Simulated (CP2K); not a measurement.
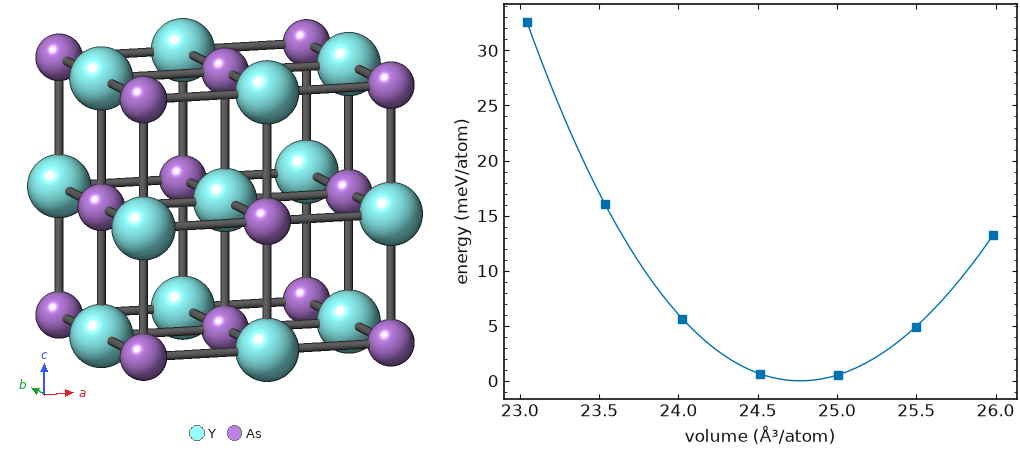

The picture above shows the energy against volume for YAs, space group Fm-3m (No. 225). The conventional cell is drawn beside the plot.

Cell as given: a = 4.108 Å, b = 4.108 Å, c = 4.108 Å, α = 60.00°, β = 60.00°, γ = 60.00°; 2 atoms.

Calculation (CP2K 2026.2): DFT in Gaussian orbitals with a plane-wave density, no spin polarisation; energies at scaled volumes of the given cell, shape and fractions fixed, counted from the fit's minimum, third-order Birch-Murnaghan fit. Level: PBE.

| setting | value |
| --- | --- |
| k mesh | 8×8×8 |
| occupations | Fermi–Dirac |
| smearing width | 0.05 eV |
| potentials | GTH PBE with UZH TZVP basis |
| density cutoff | 6123 eV |
| program settings | ngrids 4, basis sets Y TZVP-MOLOPT-PBE-GTH-q11, basis sets As TZVP-MOLOPT-PBE-GTH-q5, cutoff ry 450 Ry, rel cutoff ry 60 Ry |

Give the values behind the plot as a table.

| volume (Å³/atom) | energy (meV/atom) |
| --- | --- |
| 23.04 | 32.59 |
| 23.53 | 16.09 |
| 24.03 | 5.63 |
| 24.52 | 0.63 |
| 25.01 | 0.54 |
| 25.50 | 4.90 |
| 25.99 | 13.27 |

Cost: the PBE equation of state behind this (2 atoms in its input) took 7.1 min of wall time on one thread of Arm Neoverse V2. The host was shared, so the time is rough.
